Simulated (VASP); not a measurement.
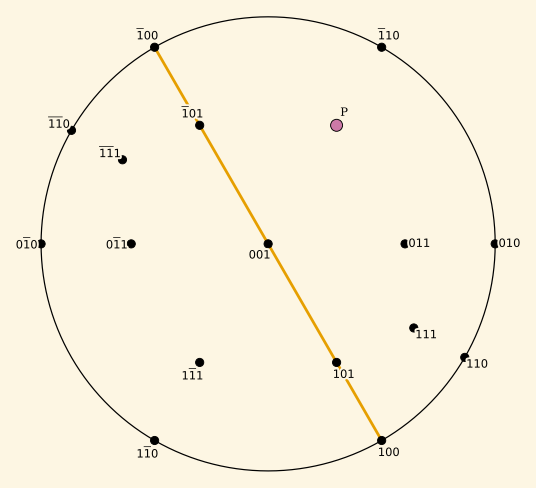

For InP, a cell listed in the Materials Project, as set up for an electronic-structure calculation: stereographic projection of plane normals (upper hemisphere) centred on (0 0 1). The drawing is computed from the coordinates (standard cell, symmetry found to 0.002 Å).

a = 4.168 Å, b = 4.168 Å, c = 6.840 Å, α = 90.00°, β = 90.00°, γ = 120.00°.

> Index the pole marked P.

P is (−1 1 1), in four indices (−1 1 0 1), 62.2° from the centre.

> Which zone does the coloured great circle trace?

The zone [0 1 0]: its poles satisfy k = 0.

> What is the angle between the normals of (−1 −1 0) and (1 1 1), and what are their d_hkl = 1/|g|?

163.1°; d = 2.084 Å and 1.994 Å.

Cost: the PBE single point behind this (4 atoms in its input) needed 50 s on one MPI rank of AMD EPYC 9R45 (Zen 5). Command: `mpirun -np 1 vasp_std > vasp.out`. The host was shared, so the time is rough.
